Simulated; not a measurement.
The calculation's input:

```
crystal:
  lattice:
    - [5.4423087469, 5.4423087469, 5.4423087469]
    - [-5.4423087469, -5.4423087469, 5.4423087469]
    - [5.4423087469, -5.4423087469, -5.4423087469]
  atoms:
    - { symbol: Zn, position: [0.25, 0.25, 0.5] }
    - { symbol: Zn, position: [0.5, 0.0, 0.5] }
    - { symbol: Zn, position: [0.25, 0.5, 0.25] }
    - { symbol: Zn, position: [0.5, 0.25, 0.25] }
    - { symbol: Zn, position: [0.75, 0.0, 0.25] }
    - { symbol: Zn, position: [0.75, 0.75, 0.5] }
    - { symbol: Zn, position: [0.0, 0.5, 0.5] }
    - { symbol: Zn, position: [0.25, 0.0, 0.75] }
    - { symbol: Zn, position: [0.25, 0.75, 0.0] }
    - { symbol: Zn, position: [0.5, 0.5, 0.0] }
    - { symbol: Zn, position: [0.75, 0.25, 0.0] }
    - { symbol: Zn, position: [0.0, 0.0, 0.0] }
    - { symbol: Zn, position: [0.0, 0.75, 0.25] }
    - { symbol: Zn, position: [0.5, 0.75, 0.75] }
    - { symbol: Zn, position: [0.75, 0.5, 0.75] }
    - { symbol: Zn, position: [0.0, 0.25, 0.75] }
    - { symbol: S, position: [0.25, 0.25, 0.75] }
    - { symbol: S, position: [0.5, 0.0, 0.75] }
    - { symbol: S, position: [0.25, 0.5, 0.5] }
    - { symbol: S, position: [0.5, 0.25, 0.5] }
    - { symbol: S, position: [0.75, 0.0, 0.5] }
    - { symbol: S, position: [0.75, 0.75, 0.75] }
    - { symbol: S, position: [0.0, 0.5, 0.75] }
    - { symbol: S, position: [0.25, 0.0, 0.0] }
    - { symbol: S, position: [0.25, 0.75, 0.25] }
    - { symbol: S, position: [0.5, 0.5, 0.25] }
    - { symbol: S, position: [0.75, 0.25, 0.25] }
    - { symbol: S, position: [0.0, 0.0, 0.25] }
    - { symbol: S, position: [0.0, 0.75, 0.5] }
    - { symbol: S, position: [0.5, 0.75, 0.0] }
    - { symbol: S, position: [0.75, 0.5, 0.0] }
    - { symbol: S, position: [0.0, 0.25, 0.0] }
basis:
  ecutwfc: 420
  xc_grid: 2
kpoints:
  mp_grid: { grid: [2, 2, 2], shift: [0.5, 0.5, 0.5] }
hamiltonian:
  xc: pbe
scf:
  occupations: { method: gaussian, width: 0.01 }
output:
  forces: true
  stress: true
  eigenvalues: true
  write_density: true
  write_potential: true
  elf: true
  volumetric_format: npy
```

Run with:

```sh
dft run input.yaml --threads 4 --pin off --max-ram 10240MiB --backend cpu --events-out ev --progress --plain --runs-dir out
```

Space group F-43m; a cell that goes back to a database of computed crystals (as listed there, or changed since), not necessarily the ambient phase.

These are results of an electronic-structure code, DFT PBE, scalar-relativistic, plane waves, PAW, not measurements.

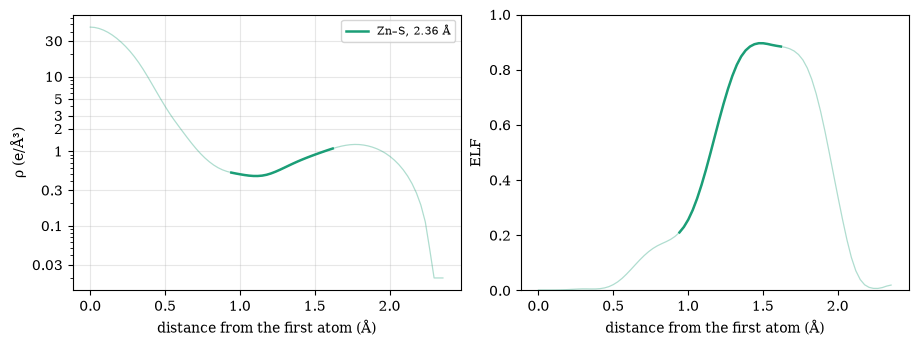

ZnS. Valence charge density (pseudo) and electron localisation function along straight lines between neighbouring atoms. Thin, pale parts lie inside the atomic spheres.

The density is the valence pseudo-density of a PAW calculation; it isn't the true density close to the nuclei.

Question: What can be read from the curves?

Answer: Zn–S (2.36 Å): the density is about 0.48 e/Å³ at the midpoint; the ELF peaks at about 0.90 in the valence shell of S, 0.9 Å from its nucleus, and is about 0.55 at the midpoint.

Timing: a run of the PBE single point behind this (32 atoms in its input) took 16 s of wall time on 4 threads of Arm Neoverse V1, with a peak memory of 1.4 GiB. The host was shared, and the program was a development build.
